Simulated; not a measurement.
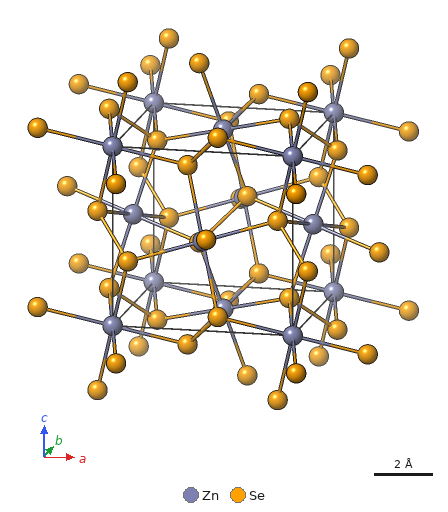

Starting structure of a crystal of ZnSe2 (set up in Pa-3). The picture is a ball-and-stick view of the cell of the calculation, seen slightly off an axis.

Case: relaxed at -2 GPa.

Level of theory: DFT PBE, scalar-relativistic, plane waves, PAW.

Input
```yaml
crystal:
  lattice:
    - [6.4049772836, 0.0, 0.0]
    - [0.0, 6.4049772836, 0.0]
    - [0.0, 0.0, 6.4049772836]
  atoms:
    - { symbol: Zn, position: [0.5, 0.5, 0.0] }
    - { symbol: Zn, position: [0.5, 0.0, 0.5] }
    - { symbol: Zn, position: [0.0, 0.5, 0.5] }
    - { symbol: Zn, position: [0.0, 0.0, 0.0] }
    - { symbol: Se, position: [0.1086249932, 0.8913750068, 0.3913750068] }
    - { symbol: Se, position: [0.8913750068, 0.3913750068, 0.1086249932] }
    - { symbol: Se, position: [0.3913750068, 0.1086249932, 0.8913750068] }
    - { symbol: Se, position: [0.6086249932, 0.6086249932, 0.6086249932] }
    - { symbol: Se, position: [0.8913750068, 0.1086249932, 0.6086249932] }
    - { symbol: Se, position: [0.1086249932, 0.6086249932, 0.8913750068] }
    - { symbol: Se, position: [0.6086249932, 0.8913750068, 0.1086249932] }
    - { symbol: Se, position: [0.3913750068, 0.3913750068, 0.3913750068] }
basis:
  ecutwfc: 420
kpoints:
  mp_grid: { grid: [4, 4, 4] }
hamiltonian:
  xc: pbe
scf:
  occupations: { method: gaussian, width: 0.02 }
output:
  forces: true
  stress: true
  eigenvalues: true
  write_density: true
  write_potential: true
  elf: true
  volumetric_format: npy
relax:
  adjacent_minimum: "off"
  f_tol: 0.008
  max_steps: 50
  cell: { stress_tol: 0.08, p_target: -2.0 }
```

Run as
```bash
dft run input.yaml --threads 2 --pin off --max-ram 5120MiB --backend cpu --events-out ev --progress --plain --runs-dir out
```

What does the optimiser find from here?

Answer. The energy rises by 3.9 meV per atom in 2 accepted moves (3 points after the start). With the target pressure of -2 GPa, the enthalpy E + pV changes by −1.4 meV per atom. The largest force component goes from 0.058 to 0.00049 eV/Å. Pressure: −1.19 GPa at the start and −2.01 GPa at the end. At 1 point the geometry stayed and the basis and grid were re-selected for the new cell (energy shift of 0.1 meV per atom at most each time). The largest moves relative to the cell, 0.011 Å, are those of 8 atoms (Se5, Se6, Se7, Se8 and others). Se12 goes along [1 1 1]. Zn stays in place. The volume changes by +2.0 %, with a = b = c 6.405 → 6.446 Å (+0.6 %). Some distances before and after: Zn1–Se10 2.693 → 2.713 Å, Se5–Se9 2.410 → 2.403 Å. The space group stays Pa-3 (No. 205). The run took 98 s on 2 threads of AMD EPYC (Zen 3), on a shared host, peak memory 0.82 GiB.
